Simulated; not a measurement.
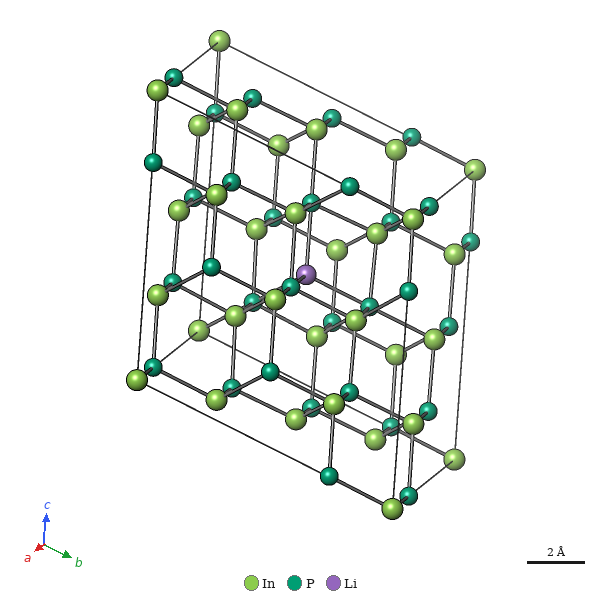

A ball-and-stick picture of a crystal structure, seen slightly off an axis. The lines enclose the supercell; boundary atoms appear with their images. The host is InP, in a cell of 32 sites, and the cell carries a charge of +1.

Identify the point defect.

An interstitial lithium atom. It is bonded to four P in a tetrahedral arrangement at about 2.6 Å.

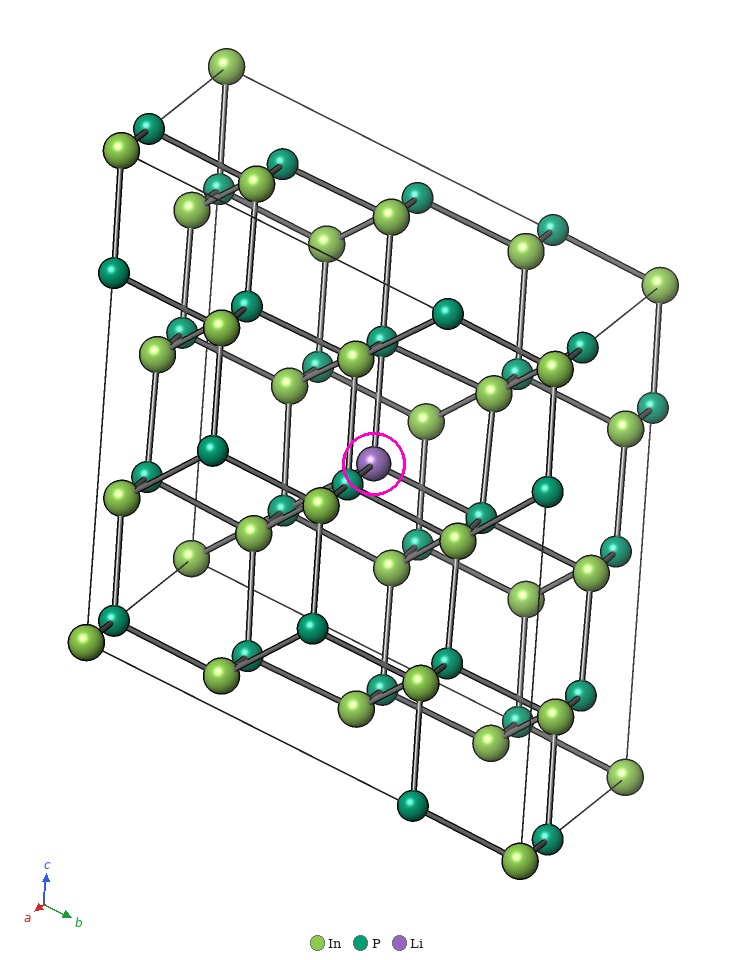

The same cell with a ring at the defect's site.

The atoms were relaxed in the host's cell with DFT PBE, scalar-relativistic, plane waves, PAW.

Cost: the PBE relaxation behind this took 65 s (wall time) on 4 threads of Intel Xeon Platinum 8488C (Sapphire Rapids). Shared machine; development build.
